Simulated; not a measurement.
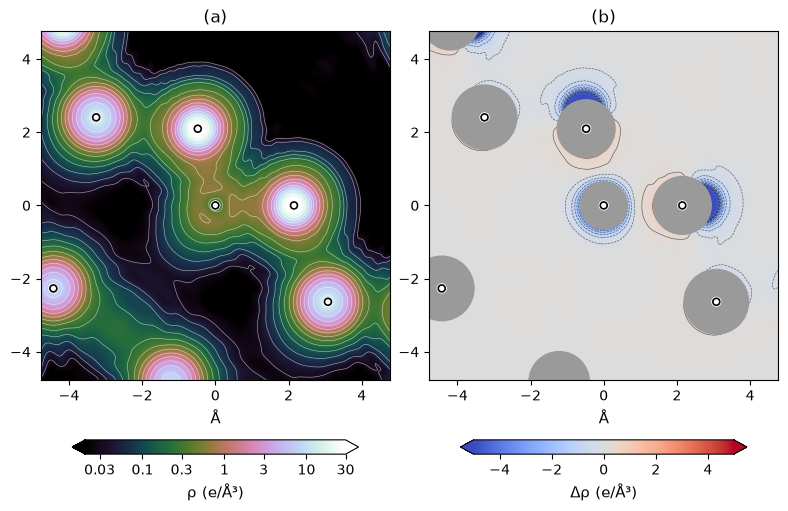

A point defect in InSe, in a 32-site supercell (relaxed): (a) valence pseudo-density and (b) its difference from the perfect crystal, on a plane through the defect site (centre) and two of its neighbours; periodic copies of the defect may show near the edges. Circles mark nuclei; grey discs cover the cores in (b).

Host space group P-6m2; k mesh 3×3×1, Gaussian smearing of 0.05 eV; spin-polarised. The host cell comes from a database of computed structures, not from a measurement. Periodic copies of the defect are only 8.1 Å apart, so its states may overlap. The defect started at one place with small seeded moments; other sites and spin states weren't tried.

These are results of DFT PBE, scalar-relativistic, plane waves, PAW, not measurements.

Question: Which defect is it: interstitial Li, interstitial H or B on an indium site?

Answer: B on an indium site: the site holds an atom whose density differs from that of its host twins. Counted by group, the number of valence electrons is unchanged (the map also holds the semicore shells that the PAW files keep).

Timing: 3 timed runs behind this (inputs of 32 atoms) took 51 s to 17 min of wall time each, on 4 threads of Arm Neoverse N1. Launch command: `dft run input.yaml --threads 4 --pin off --max-ram 10240MiB --backend cpu --events-out ev --progress --plain --runs-dir out`. The machines were shared with other jobs. The program was a development build.
